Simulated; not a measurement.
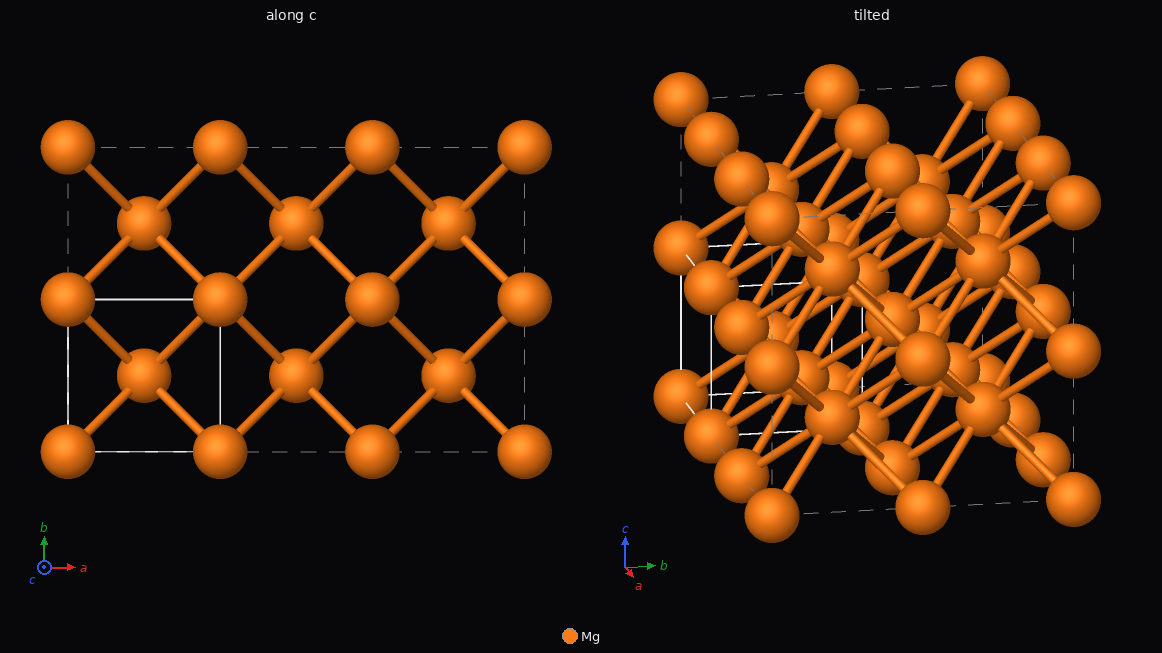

Structure drawing (ball-and-stick), viewed along the c axis and slightly off an axis. A 3×2×2 array of cells is drawn; the conventional unit cell has the solid edges.

Mg, space group Im-3m (No. 229), a = 3.27 Å, b = 3.27 Å, c = 3.27 Å, α = 90.00°, β = 90.00°, γ = 90.00°.

The calculation used an electronic-structure code, DFT PBEsol, scalar-relativistic, plane waves, PAW, with E_cut = 420 eV, k-points about 0.11 Å⁻¹ apart, Gaussian smearing of 0.15 eV, no spin polarisation.

**Is it a metal or an insulator at this level of theory?**

No gap: in this calculation bands cross the Fermi level.

**State the hydrostatic pressure.**

The computed pressure is 14.9 GPa (compressed: it would expand).

Source of the structure: a structure listed in the Materials Project. The cell was then strained or its atoms displaced on purpose. The program was used for an electronic-structure calculation on it.

At this level of theory the cell isn't at rest (compressed, at 15 GPa), so its distances can differ from those at equilibrium, the more so the softer the solid.

The PBEsol single point behind this took 3.6 s of wall time on one thread (processor not recorded). The program was a development build.
